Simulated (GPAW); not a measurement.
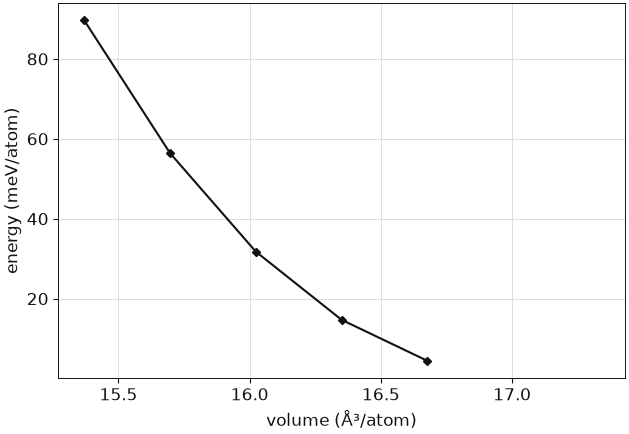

Plotted: energy against volume for LuPd₃, space group Pm-3m (No. 221).

Starting cell:
```yaml
crystal:
  lattice:
    - [4.02900, 0.00000, 0.00000]
    - [0.00000, 4.02900, 0.00000]
    - [0.00000, 0.00000, 4.02900]
  atoms:
    - { symbol: Lu, position: [0.00000, 0.00000, 0.00000] }
    - { symbol: Pd, position: [0.50000, 0.50000, 0.00000] }
    - { symbol: Pd, position: [0.50000, 0.00000, 0.50000] }
    - { symbol: Pd, position: [0.00000, 0.50000, 0.50000] }
```

Calculation (GPAW 26.7.0): PAW DFT in plane waves, on a grid or in atomic orbitals, no spin polarisation; energies at scaled volumes of the given cell, shape and fractions fixed, counted from the fit's minimum, third-order Birch-Murnaghan fit. Level: PBE.

k mesh 5×5×5; occupations Fermi–Dirac; smearing width 0.05 eV; potentials GPAW PAW data sets (gpaw data 1.2.1); wave cutoff 800 eV; program settings basis pw.

The points at volume 17.00 Å³/atom and 17.33 Å³/atom are left out of the plot. What values does the calculation give there?

```csv
volume (Å³/atom),energy (meV/atom)
17.00,0.19
17.33,1.36
```

Keep in mind: compensation charges of f shells cut short.

Time and hardware: the PBE equation of state behind this (4 atoms in its input) took 5.4 min of wall time on one thread of Arm Neoverse V2. The host was shared, so the time is rough.
